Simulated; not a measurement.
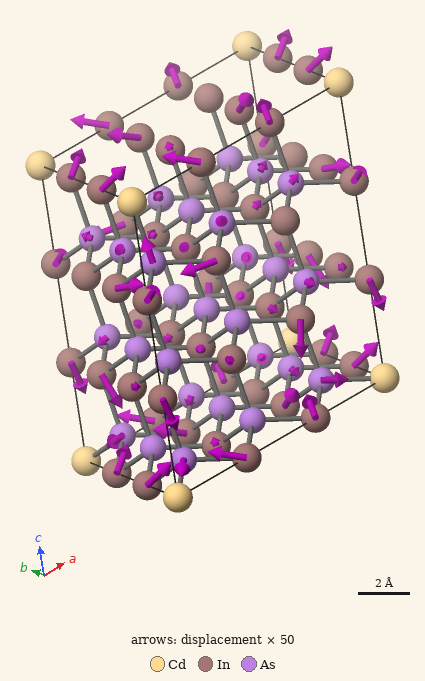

This is a relaxation of a defect cell of composition CdIn$_{26}$As$_{27}$ (cell charge −1). The starting structure is drawn; purple arrows show the displacements, 50 times their true length.

Style: ball-and-stick. Shown: the cell of the calculation, slightly off an axis.

The calculation used DFT, PBE, plane-wave PAW, default files, scalar-relativistic. Settings: plane-wave cutoff 420 eV; k-point mesh 2 × 2 × 2; occupations fermi dirac; smearing width 0.01 eV; no spin polarisation; atoms relaxed in a fixed cell; force threshold 0.03 eV/Å; at most 40 steps.

### Atoms of which element are displaced furthest, and by how much?

Indium: up to 0.032 Å, against 0.023 Å for arsenic.

### What did the optimiser do to the structure, and how much energy did it gain?

Over 1 accepted move (2 points after the start) the energy falls by 62.2 meV per cell of the calculation. The largest force component goes from 0.24 to 0.0093 eV/Å. The line search rejected the trial step at point 1 of the run, counted from 0. The largest moves, 0.032 Å, are those of In atoms. Largest moves by element: In 0.032 Å, As 0.023 Å. Cd stays in place. The cell stays as it was. Near-neighbour distances that change, for instance: As–Cd 2.614 → 2.590 Å, As–In 2.614 → 2.591 Å. Cost: 110 s on 4 threads of Intel(R) Xeon(R) 6975P-C (Granite Rapids) (shared host), peak memory 4.7 GiB.

Limits of the set-up: the cell is charged, on a uniform background, and energies carry no finite-size correction.
